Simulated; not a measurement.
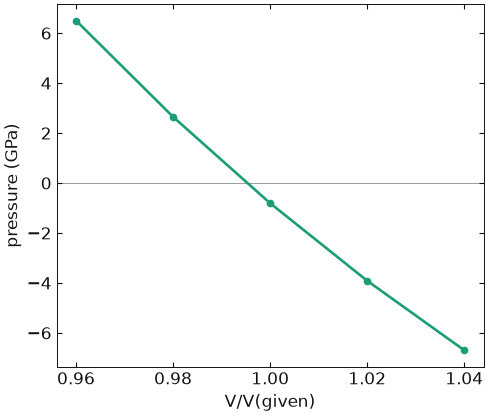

The picture above shows the pressure against V/V(given).

Calculation: periodic Kohn-Sham DFT of a crystal at fixed atoms, scaled to the stated factor times the given cell; pressure positive in compression, energy less spherical unpolarised free atoms. Level: PBE.

**For which of these solids was it computed?**
A. Be, Fd-3m (No. 227), 14.7 Å³/atom
B. CdTe, F-43m (No. 216), 32.9 Å³/atom
C. ZrPt, Pm-3m (No. 221), 19.0 Å³/atom

C, ZrPt: pressure from −6.7 GPa to 6.5 GPa. The others give: Be, pressure from −1.622 GPa to 1.913 GPa; CdTe, pressure from 1.449 GPa to 8.040 GPa.

For CdTe, limits of the calculation: no spin-orbit coupling on heavy atoms; the volumes run don't bracket the minimum of the energy, so any equilibrium value is extrapolated.

For ZrPt, limits of the calculation: no spin-orbit coupling on heavy atoms.

Time and hardware: 15 timed runs behind this (inputs of 2 atoms) took 2 to 79 s of wall time each (median 4.6 s), on one thread of Arm Neoverse N1 or Arm Neoverse V2. The hosts were shared with other jobs. The program was a development build.
